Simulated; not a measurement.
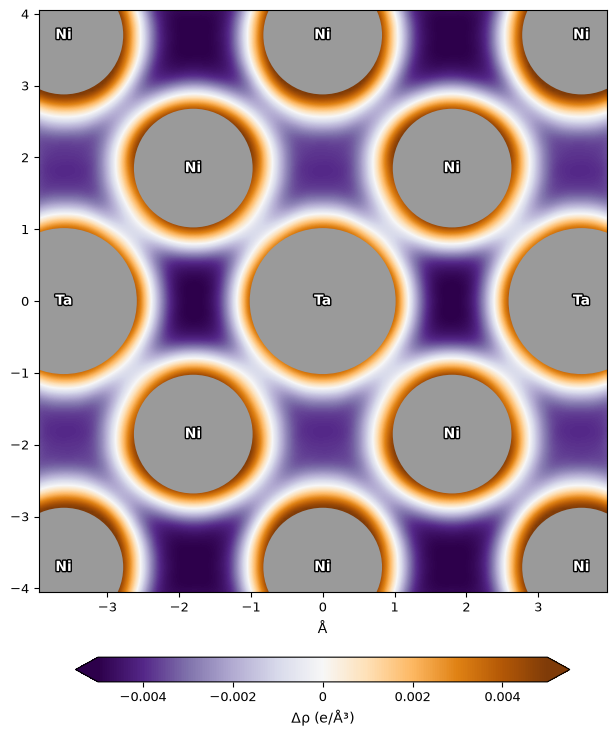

TaNi3: difference of two self-consistent densities at the same geometry, ρ(LDA) − ρ(PBEsol), on the (010) plane of the conventional cell. Grey discs cover the cores, where the PAW densities can't be compared. Cores are masked to 1.0 Å (Ta) and 0.8 Å (Ni).

Space group Fmmm; computed without spin polarisation. Spin-orbit coupling, left out here, splits and shifts the levels of such heavy elements, by tenths of an eV up to several eV. The cell comes from a database of computed structures, not from a measurement.

Both runs: unnamed code, scalar-relativistic, plane waves and PAW, same cutoff, k-points and PAW files (made with PBE).

```
Ta Ni
1.0
     2.54639    2.55115    0.00000
    -2.54639    2.55115    0.00000
     0.00000    0.00000    7.40909
Ta Ni
2 6
Direct
  0.50000 0.50000 0.50000
  0.00000 0.00000 0.00000
  0.00000 0.00000 0.50000
  0.50000 0.50000 0.00000
  0.00000 0.50000 0.75000
  0.50000 0.00000 0.25000
  0.50000 0.00000 0.75000
  0.00000 0.50000 0.25000
```

**What differs between the two levels of theory?**

Against PBEsol, and outside the masked cores, the largest gain lies at the edge of the masked core of Ni, and the largest loss, 0.005 e/Å³, lies 1.8 Å from a tantalum nucleus and 1.8 Å from a nickel one.
Bader charges are Ta +1.22 and Ni −0.41 e with PBEsol and Ta +1.20 and Ni −0.40 e with LDA. Among metals such charges hang on how the charge between the atoms is shared out.
At this volume the pressure is −3 GPa with PBEsol and −10 GPa with LDA.

Timing: of two timed runs behind this (inputs of 4 atoms), the shorter needed 55 s of wall time and the longer 59 s, on one thread of Arm Neoverse V1. Launch command: `dft run input.yaml --threads 1 --pin off --max-ram 2560MiB --backend cpu --events-out ev --progress --plain --runs-dir out`. The hosts were shared, so the times are rough. The program was a development build.
